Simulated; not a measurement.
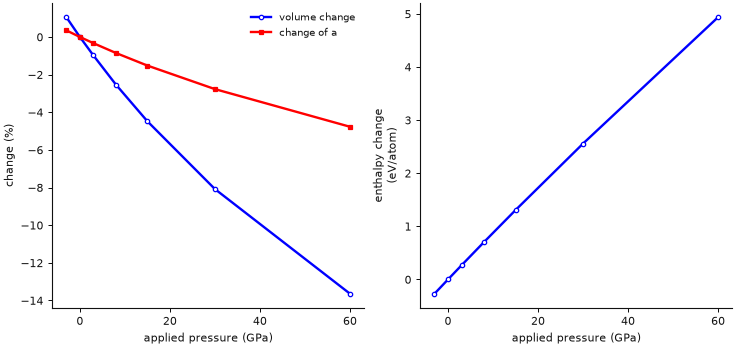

**Figure.** Volume change, change of a and enthalpy change against applied pressure for NbRu₃, space group Pm-3m (No. 221).

The change of b equals the change of a; the change of c equals the change of a.

The volume change falls from 1.05 % at applied pressure −3 GPa to −13.64 % at 60 GPa. The change of a falls from 0.35 % at applied pressure −3 GPa to −4.77 % at 60 GPa. The enthalpy change rises from −0.27 eV/atom at applied pressure −3 GPa to 4.94 eV/atom at 60 GPa. The solid is metallic at every point.

How it was computed, with an electronic-structure code: volume, enthalpy and cell of a crystal along a series of hydrostatic pressures at zero temperature, keeping its symmetry; changes are against the given cell; the k mesh follows the cell and the gap; plane waves with PAW datasets, Γ-centred k mesh; energies extrapolated to zero smearing. Level: PBEsol, no spin polarisation.

- wave cutoff: 420 eV
- occupations: Gaussian
- k mesh at zero pressure: 12×12×12
- smearing width at zero pressure: 0.1 eV

Cell as given: a = 3.851 Å, b = 3.851 Å, c = 3.851 Å, α = 90.00°, β = 90.00°, γ = 90.00°; 4 atoms.

Input of one of the runs behind the figure:
```
crystal:
  lattice:
    - [3.8179330204, 0.0, 0.0]
    - [0.0, 3.8179330204, 0.0]
    - [0.0, 0.0, 3.8179330204]
  atoms:
    - { symbol: Nb, position: [0.0, 0.0, 0.0] }
    - { symbol: Ru, position: [0.0, 0.5, 0.5] }
    - { symbol: Ru, position: [0.5, 0.0, 0.5] }
    - { symbol: Ru, position: [0.5, 0.5, 0.0] }
basis:
  ecutwfc: 420
kpoints:
  mp_grid: { grid: [12, 12, 12] }
hamiltonian:
  xc: pbesol
scf:
  occupations: { method: gaussian, width: 0.1 }
output:
  forces: true
  stress: true
  eigenvalues: true
  write_density: true
  write_potential: true
  elf: true
  volumetric_format: npy
relax:
  adjacent_minimum: "off"
  f_tol: 0.008
  max_steps: 50
  cell: { stress_tol: 0.08, p_target: 8.0 }
```

Command:
```bash
dft run input.yaml --threads 1 --pin off --max-ram 2560MiB --backend cpu --events-out ev --progress --plain --runs-dir out
```

Cost: 7 timed runs behind this (inputs of 4 atoms) took 35 to 54 s of wall time each (median 41 s), on one thread of Arm Neoverse V1 or Arm Neoverse V2. Among them: PBEsol cell relaxation, 43 s. The hosts were shared, and the program was a development build.
